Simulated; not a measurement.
Te

The calculation's input:

```
crystal:
  lattice:
    - [2.3059043427, 1.331314493, 1.6909537039]
    - [-2.3059043427, 1.331314493, 1.6909537039]
    - [0.0, -2.662628986, 1.6909537039]
  atoms:
    - { symbol: Te, position: [0.5, 0.5, 0.5] }
hamiltonian:
  xc: blyp
  pseudopotentials: { kind: paw }
kpoints:
  mp_grid: { grid: [9, 9, 9] }
scf:
  occupations: { method: fermi_dirac, width: 0.05 }
output:
  forces: true
  stress: true
  eigenvalues: true
  write_density: true
  write_potential: true
  elf: true
  volumetric_format: npy
relax:
  f_tol: 0.01
  max_steps: 40
  cell: { stress_tol: 0.05 }
```

Run with:

```sh
dft run input.yaml --threads 2 --pin off --max-ram 5632MiB --backend cpu --events-out ev --progress --plain --runs-dir out
```

Below, planes, directions and counts refer to the conventional cell (a = 3.30 Å, b = 3.30 Å, c = 3.30 Å, α = 89.93°, β = 89.93°, γ = 90.07°).

The fields are those of the run's last geometry, not of the input's.

Space group Pm-3m (the run itself found R-3m); a cell that goes back to a database of computed crystals (as listed there, or changed since), not necessarily the ambient phase.

These are results of an electronic-structure code, Kohn-Sham DFT of a periodic cell, BLYP, built-in PAW, not measurements.

Core electrons are frozen (PAW), and the valence fields are smoothed inside the atomic spheres.

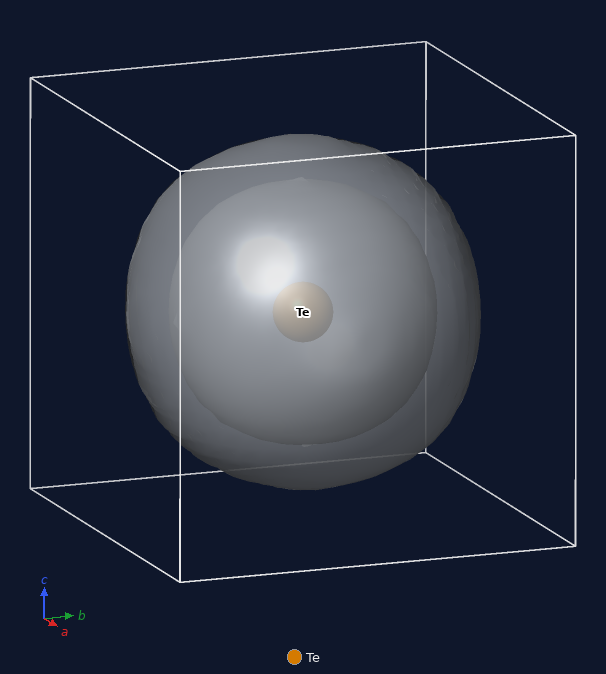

Figure 1. Isosurface of the electron localisation function at 0.55 (grey), seen slightly off an axis. Core shells and regions of very low density are left out.

Q: Where are the electrons localised?

A: The ELF exceeds this value in one region wrapped around Te (its valence shell), counted in one cell of 1 atoms. Regions shared between cells count once. Along the contacts the grid gives the following. Te–Te (3.30 Å): the ELF peaks at about 0.60 in the valence shell of Te, 1.2 Å from its nucleus, and is about 0.45 at the midpoint.

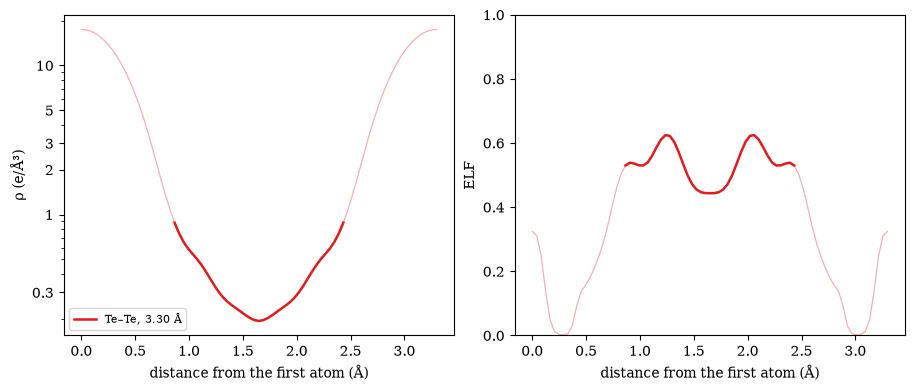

Figure 2. Valence pseudo-density and electron localisation function along straight lines between neighbouring atoms. Thin, pale parts lie inside the atomic spheres.

Q: What can be read from the curves?

A: Te–Te (3.30 Å): ρ is about 0.19 e/Å³ halfway; the ELF peaks at about 0.60 in the valence shell of Te, 1.2 Å from its nucleus, and is about 0.45 at the midpoint.

Q: Does the calculation give a band gap?

A: It is gapless in this calculation (a metal or semimetal).

Timing: the BLYP cell relaxation behind this took 11 s of wall time on 2 threads of Arm Neoverse V1, with a peak memory of 0.33 GiB. The host was shared, so the time is rough. The program was a development build.
